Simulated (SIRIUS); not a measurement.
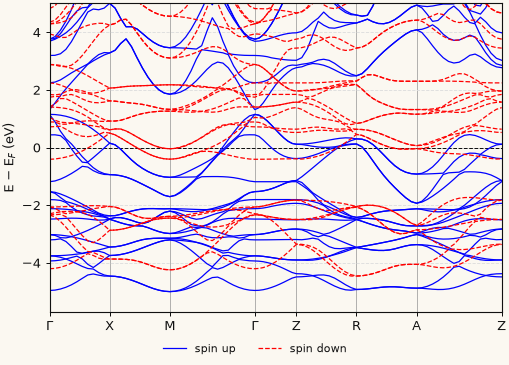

Band structure of LiMnAs, space group P4/nmm (No. 129), 6 atoms in the cell (a = 4.263 Å, c = 6.179 Å (tetragonal axes)). SIRIUS 7.12.0; PBEsol, all-electron FP-LAPW, collinear spin, ferromagnetic start, no spin-orbit coupling, 6×6×5 k mesh, Fermi-Dirac smearing of 0.05 eV. Energies are counted from the Fermi level. The path runs straight from each named point to the next.

A metal: bands cross the Fermi level along this path. Bands cross the Fermi level on every line of the path. At R the nearest levels lie 2.04 eV below and 0.13 eV above the Fermi level.

The run ends ferromagnetic, with 8.11 μB a cell. Spin-orbit coupling is left out, which matters for As. The magnetic state is the one that this start led to; another may lie lower. The k mesh is thin for a metal, so its Fermi level is uncertain. Bands are joined in order of energy, so crossings between the computed points show as kinks or gaps.

The PBEsol band structure behind this (6 atoms in its input) needed 18 min (wall time) on one thread of Arm Neoverse V1. The host was shared, so the time is rough.
